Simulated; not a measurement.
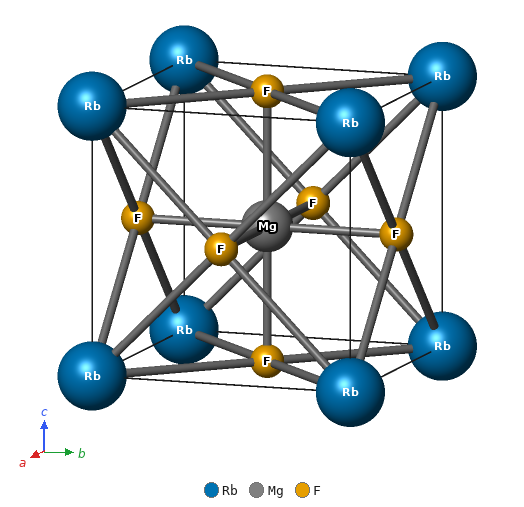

Shown here is a ball-and-stick view of the crystal, taken slightly off an axis. Lines trace the edges of the conventional unit cell.

The lattice constants are a = 4.06 Å, b = 4.06 Å, c = 4.06 Å, α = 90.00°, β = 90.00°, γ = 90.00°.

Sticks mark F–Mg up to 2.56 Å, F–Rb up to 3.60 Å (cut-off distances).

Q: Find the formula by counting the atoms in the cell.

A: RbMgF3. The cell holds 1 Rb, 1 Mg, 3 F, counting shared atoms by their share.

Q: What is the Hermann-Mauguin symbol of the space group?

A: Pm-3m (No. 221), with Rb on 1a, Mg on 1b and F on 3c.

Q: What is the name of this structure type?

A: Cubic perovskite.

Q: Describe the environment of the Mg atoms.

A: Each Mg has six F in an octahedral arrangement at about 2.0 Å.

Q: What extended units do the bonds make?

A: The bonds build a three-dimensional framework.

The initial geometry was a structure listed in the Materials Project. Earlier steps of the study, as a rule a relaxation of our own, may have changed the cell and positions, so they can lie some per cent off the listed ones. An electronic-structure calculation with the program was run on it.

Timing: the PBEsol single point behind this (5 atoms in its input) took 0.85 s of wall time on 4 threads of Arm Neoverse N1, with a peak memory of 0.31 GiB. Command: `dft run input.yaml --threads 4 --pin off --max-ram 4608MiB --backend cpu --events-out ev --progress --plain --runs-dir out`. The host was shared with other jobs. The program was a development build.
